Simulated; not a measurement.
# MoS2: one change and its effect

System: MoS2 (3 atoms in the cell).
Method of run A: DFT, r2SCAN, plane waves, PAW, no spin polarisation.

The structure derives from an entry of the Crystallography Open Database. The geometry comes from this level: r2scan-rvv10. Text and figures count atoms from 1; the logs count them from 0 in places.

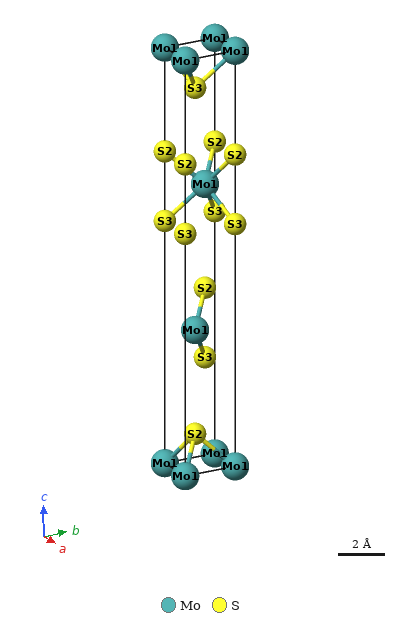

Figure 1. The input geometry (ball-and-stick view of the cell 3 times as large as that of the calculation, set on its symmetry axes, seen slightly off an axis; atoms are numbered from 1 in the order of the input). Near neighbours in the crystal (not all of them lie inside the picture): Mo has 6 S at 2.40 Å; S has 3 Mo at 2.40 Å.

## Input, run A
```yaml
crystal:
  lattice:
    - [1.5875903429, 0.9165957119, 6.1939280739]
    - [-1.5875903429, 0.9165957119, 6.1939280739]
    - [0.0, -1.8331914237, 6.1939280739]
  atoms:
    - { symbol: Mo, position: [9.65174e-05, 9.65174e-05, 9.65174e-05] }
    - { symbol: S, position: [0.2497906778, 0.2497906778, 0.2497906778] }
    - { symbol: S, position: [0.4171128049, 0.4171128049, 0.4171128049] }
kpoints:
  mp_grid: { grid: [10, 10, 10] }
  band_path:
    path:
      - [0.0, 0.0, 0.0]
      - [-0.5, -0.5, -0.5]
      - [-0.5, -0.1812659678, -0.8187340322]
      - [-0.1812659678, 0.1812659678, -0.5]
      - [0.0, 0.0, -0.5]
      - [0.0, 0.3406329839, -0.3406329839]
      - [-0.3406329839, 0.0, -0.6593670161]
      - [-0.5, 0.0, -0.5]
      - [-0.179687, 0.0, 0.179688]
      - [-0.163139371, 0.163139371, -0.5]
    npoints: 1
hamiltonian:
  xc: r2scan
scf:
  occupations: { method: fixed }
  n_extra_bands: 4
output:
  forces: true
  stress: true
  eigenvalues: true
```

Launched with:
```bash
dft run input.yaml --threads 2 --pin off --max-ram 2211MiB --backend cpu --events-out ev --progress --plain --runs-dir out
```

Hardware: 2 threads of Arm Neoverse V1, 24 GiB of memory available, shared host.

## Output, shortened to warnings, some set-up lines, iterations and results (run A)
```
Basis set: ecut = 500 eV, 1379 PW (Γ), FFT grids on a1−a3, a2−a3, a3, exchange–correlation on 96×96×192 points (64 copies of the dense FFT grid, shifted against one another)
Symmetry: 6 space group operations
k-points: 116 of 1000 (time reversal used)
Initial density: superposition of atomic densities (neutral atoms: chi_scale 0, normalization atom), corrected by the library's trained network
[...]
SCF iter   1: F=—  HF=-6782.103974 eV  |F-HF|=—  |Δ(HF+E_count)|=         —  Δρ=1.03e-2  dr2=7.62e-2  dr2_τ=5.10e-2  ethr=1.77e-3  ⟨swp⟩=5.0  Hψ=9235  notcnv=0  defer=175
SCF iter   2: F=—  HF=-6782.186174 eV  |F-HF|=—  |Δ(HF+E_count)|=   8.22e-2  Δρ=1.35e-2  dr2=2.89e-1  dr2_τ=1.83e-2  ethr=2.93e-4  ⟨swp⟩=3.5  Hψ=4642  notcnv=0  defer=230  …
SCF iter   3: F=—  HF=-6782.144557 eV  |F-HF|=—  |Δ(HF+E_count)|=   4.16e-2  Δρ=5.85e-3  dr2=1.16e-2  dr2_τ=4.49e-4  ethr=2.93e-4  ⟨swp⟩=2.3  Hψ=3071  notcnv=0  defer=229
SCF iter   4: F=—  HF=-6782.147796 eV  |F-HF|=—  |Δ(HF+E_count)|=   3.24e-3  Δρ=1.27e-3  dr2=3.24e-4  dr2_τ=6.00e-5  ethr=4.47e-5  ⟨swp⟩=2.5  Hψ=3747  notcnv=0  defer=232
SCF iter   5: F=—  HF=-6782.148109 eV  |F-HF|=—  |Δ(HF+E_count)|=   3.14e-4  Δρ=2.37e-4  dr2=3.55e-5  dr2_τ=4.20e-6  ethr=1.24e-6  ⟨swp⟩=2.2  Hψ=3337  notcnv=0  defer=232
SCF iter   6: F=—  HF=-6782.148119 eV  |F-HF|=—  |Δ(HF+E_count)|=   1.02e-5  Δρ=1.43e-4  dr2=1.94e-5  dr2_τ=1.08e-6  ethr=1.37e-7  ⟨swp⟩=2.0  Hψ=2892  notcnv=0  defer=127
SCF iter   7: F=—  HF=-6782.148119 eV  |F-HF|=—  |Δ(HF+E_count)|=   4.24e-7  Δρ=8.00e-5  dr2=2.63e-6  dr2_τ=1.23e-7  ethr=7.47e-8  ⟨swp⟩=1.8  Hψ=2287  notcnv=0  defer=126
SCF iter   8: F=—  HF=-6782.148120 eV  |F-HF|=—  |Δ(HF+E_count)|=   1.68e-6  Δρ=2.24e-5  dr2=1.44e-7  dr2_τ=1.20e-8  ethr=1.01e-8  ⟨swp⟩=2.1  Hψ=2893  notcnv=0  defer=129
SCF iter   9: F=-6782.148121 eV  HF=-6782.148121 eV  |F-HF|=3.92e-9  |Δ(HF+E_count)|=   1.85e-7  Δρ=4.03e-6  dr2=5.99e-9  dr2_τ=7.03e-10  ethr=3.85e-10  ⟨swp⟩=8.2  Hψ=10365  …
SCF 1 converged in 9 iterations: F = -6782.148121 eV  dr2 = 5.99e-9
NSCF: frozen V_eff on 10 k-points
SCF converged after 9 iterations
Free energy (F): -6782.148121 eV
Harris-Foulkes:  -6782.148121 eV  (|F-HF|=3.92e-9)
Internal energy: -6782.148121 eV  (E = F + TS)
E sigma→0 (E₀):  -6782.148121 eV
Fermi energy:    10.677828 eV
--- Per-component energies (eV) ---
  E_band       = -179.555333
  E_kinetic    = 654.863544
  E_local      = -1994.539471  (includes V_loc(G=0)·N_el)
  E_nonlocal   = 198.481609
  E_hartree    = 768.065031
  E_xc         = -362.691780
  E_vxc        = -446.070071  (∫ρ·V_xc dr)
  E_paw        = -4435.838543  (= ΣΔE_a)
  E_vpaw       = -154.150446  (= ΣTr[D̂ρ^β])
  E_aug_tail   = 0.000009  (compensation charges beyond the density's cutoff)
  E_vtau       = 25.729628  (kinetic-family band-sum trace: ∫τ·v_τ [+ j·A + Jᵃ·Aᵃ] dr)
  E_ewald      = -1610.047783
  E_core_change = -0.440737  (= ΣΔE_core)
  E_smearing   = -0.000000  (= −TS)
  E_closure    = 0.000000  (closes the sum)
  Σ components = -6782.148121   (vs F -6782.148121, Δ=0.00e0)
--- Forces (eV/Å), atoms counted from 1 ---
  atom   1  Mo     0.00000000    -0.00000000    -0.00048858
  atom   2  S     -0.00000000     0.00000000     0.05620284
  atom   3  S      0.00000000    -0.00000000    -0.05568905
  max |Σ_I F_I| component: 2.52e-5 eV/Å
--- Stress (GPa, compression-positive) ---
        1.202300       0.000000       0.000000
        0.000000       1.202300      -0.000000
        0.000000      -0.000000       1.057172
  P = ⅓ Tr σ = 1.1539 GPa (11.539 kbar)
```

Run B used a changed input.

## The two runs side by side

| quantity | run A | run B |
| --- | --- | --- |
| outcome | converged | converged |
| free energy per atom (eV) | −2260.7160 | −2194.9498 |
| gap on the mesh (eV) | 1.08 | 0.90 |
| pressure (GPa) | 1.15 | −5.18 |
| largest force (eV/Å) | 0.056 | 0.321 |
| SCF iterations | 9 | 9 |
| irreducible k-points | 116 | 116 |
| plane waves at Γ | 1379 | 1035 |
| wall time (shared host) | 15 s | 8 s |

What was changed in the input?

The change (lines with − go, lines with + come):
```diff
-  xc: r2scan
+  xc: lda
```

The total energies belong to different methods, so their difference says nothing on which is more stable or more accurate. The gap on the mesh goes from 1.08 to 0.90 eV. The pressure goes from 1.15 to −5.18 GPa. The largest force goes from 0.056 to 0.321 eV/Å. The functional changes from r2SCAN to LDA. The number of SCF iterations is the same. The default cutoff goes from 500 to 420 eV with the change. The plane waves at Γ go from 1379 to 1035. On the same kind of shared host run B took about 0.52 times as long.

## Output, shortened to warnings, some set-up lines, iterations and results (run B)
```
Basis set: ecut = 420 eV, 1035 PW (Γ), FFT grids on a1−a3, a2−a3, a3
Symmetry: 6 space group operations
k-points: 116 of 1000 (time reversal used)
Initial density: superposition of atomic densities (neutral atoms: chi_scale 0, normalization atom), corrected by the library's trained network
[...]
SCF iter   1: F=—  HF=-6584.849108 eV  |F-HF|=—  |Δ(HF+E_count)|=         —  Δρ=7.59e-3  dr2=1.71e-2  ethr=1.77e-3  ⟨swp⟩=4.9  Hψ=9206  notcnv=0  defer=221
SCF iter   2: F=—  HF=-6584.854574 eV  |F-HF|=—  |Δ(HF+E_count)|=   5.47e-3  Δρ=6.02e-3  dr2=4.07e-2  ethr=6.59e-5  ⟨swp⟩=3.0  Hψ=4292  notcnv=0  defer=231
SCF iter   3: F=—  HF=-6584.850984 eV  |F-HF|=—  |Δ(HF+E_count)|=   3.59e-3  Δρ=3.88e-3  dr2=1.45e-2  ethr=6.59e-5  ⟨swp⟩=2.2  Hψ=3057  notcnv=0  defer=231
SCF iter   4: F=—  HF=-6584.849577 eV  |F-HF|=—  |Δ(HF+E_count)|=   1.41e-3  Δρ=1.57e-3  dr2=1.90e-3  ethr=5.57e-5  ⟨swp⟩=1.7  Hψ=2067  notcnv=0  defer=193
SCF iter   5: F=—  HF=-6584.849384 eV  |F-HF|=—  |Δ(HF+E_count)|=   1.93e-4  Δρ=3.54e-4  dr2=8.46e-5  ethr=7.30e-6  ⟨swp⟩=2.0  Hψ=2293  notcnv=0  defer=232
SCF iter   6: F=—  HF=-6584.849380 eV  |F-HF|=—  |Δ(HF+E_count)|=   3.97e-6  Δρ=1.10e-4  dr2=2.94e-6  ethr=3.25e-7  ⟨swp⟩=2.1  Hψ=2572  notcnv=0  defer=6
SCF iter   7: F=—  HF=-6584.849380 eV  |F-HF|=—  |Δ(HF+E_count)|=   2.30e-7  Δρ=3.61e-5  dr2=1.40e-6  ethr=1.13e-8  ⟨swp⟩=2.0  Hψ=3016  notcnv=0  defer=5
SCF iter   8: F=—  HF=-6584.849380 eV  |F-HF|=—  |Δ(HF+E_count)|=   1.73e-7  Δρ=1.24e-5  dr2=1.53e-7  ethr=5.39e-9  ⟨swp⟩=1.5  Hψ=2360  notcnv=0  defer=6
SCF iter   9: F=-6584.849380 eV  HF=-6584.849380 eV  |F-HF|=8.82e-10  |Δ(HF+E_count)|=   2.37e-8  Δρ=1.40e-6  dr2=1.22e-9  ethr=3.85e-10  ⟨swp⟩=7.1  Hψ=9094  notcnv=0
SCF 1 converged in 9 iterations: F = -6584.849380 eV  dr2 = 1.22e-9
NSCF: frozen V_eff on 10 k-points
SCF converged after 9 iterations
Free energy (F): -6584.849380 eV
Harris-Foulkes:  -6584.849380 eV  (|F-HF|=8.82e-10)
Internal energy: -6584.849380 eV  (E = F + TS)
E sigma→0 (E₀):  -6584.849380 eV
Fermi energy:    10.552951 eV
--- Per-component energies (eV) ---
  E_band       = -165.411115
  E_kinetic    = 656.585885
  E_local      = -2006.847203  (includes V_loc(G=0)·N_el)
  E_nonlocal   = 206.181869
  E_hartree    = 770.866499
  E_xc         = -375.691957
  E_vxc        = -405.112581  (∫ρ·V_xc dr)
  E_paw        = -4226.675930  (= ΣΔE_a)
  E_vpaw       = -157.950742  (= ΣTr[D̂ρ^β])
  E_aug_tail   = 0.000028  (compensation charges beyond the density's cutoff)
  E_ewald      = -1610.047783
  E_core_change = 0.779211  (= ΣΔE_core)
  E_smearing   = -0.000000  (= −TS)
  E_closure    = -0.000000  (closes the sum)
  Σ components = -6584.849380   (vs F -6584.849380, Δ=0.00e0)
--- Forces (eV/Å), atoms counted from 1 ---
  atom   1  Mo     0.00000000     0.00000000     0.00074655
  atom   2  S     -0.00000000     0.00000000     0.32002912
  atom   3  S     -0.00000000    -0.00000000    -0.32076422
  max |Σ_I F_I| component: 1.15e-5 eV/Å
--- Stress (GPa, compression-positive) ---
       -5.669370       0.000000       0.000000
        0.000000      -5.669370       0.000000
        0.000000       0.000000      -4.196194
  P = ⅓ Tr σ = -5.1783 GPa (-51.783 kbar)
```

For run B: The cell is under a tension of 5.2 GPa at this level, so it is not at its volume of zero pressure.
